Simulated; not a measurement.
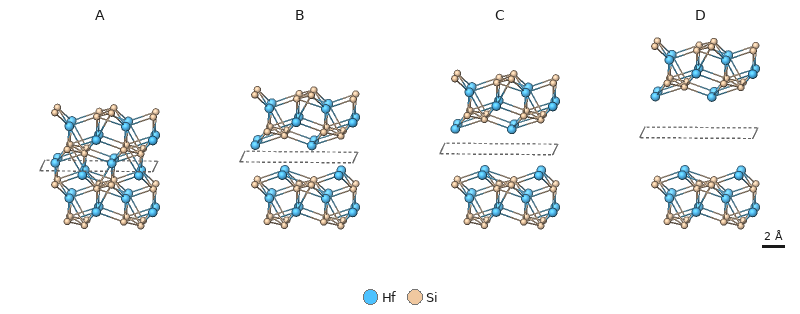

A scan of solid HfSi (Pnma) along one coordinate. The picture is a ball-and-stick view of the layers on both sides of the dashed plane, seen from the side, nearly along that plane.

Computed with an electronic-structure code, DFT PBEsol, scalar-relativistic, plane waves, PAW. Settings: plane-wave cutoff 420 eV; k-point mesh 10 × 8 × 3; occupations gaussian; smearing width 0.15 eV; no spin polarisation. Energies (free energies at the smearing named) are counted from the relaxed crystal.

**Which coordinate changes from frame to frame?**

The crystal is pulled apart rigidly along the normal of the (1 0 0) plane of the conventional cell, at a cut between a plane of Hf below and one of Hf above, 1.02 Å apart. In the frames the opening is −0.15 Å (A), 1.50 Å (B), 3.00 Å (C), 6.00 Å (D). One cut stands in each cell, which starts 13.6 Å high; nothing is relaxed, and the dashed outline marks the cut. Their energies are 0.17 J/m², 3.79 J/m², 5.29 J/m², 5.95 J/m².

Timing: 12 of the runs behind this (PBEsol single point; inputs of 16 atoms) took 26 to 78 s of wall time each (median 41 s), on 2 threads of AMD EPYC 9R45 (Zen 5). The hosts were shared, and the program was a development build.
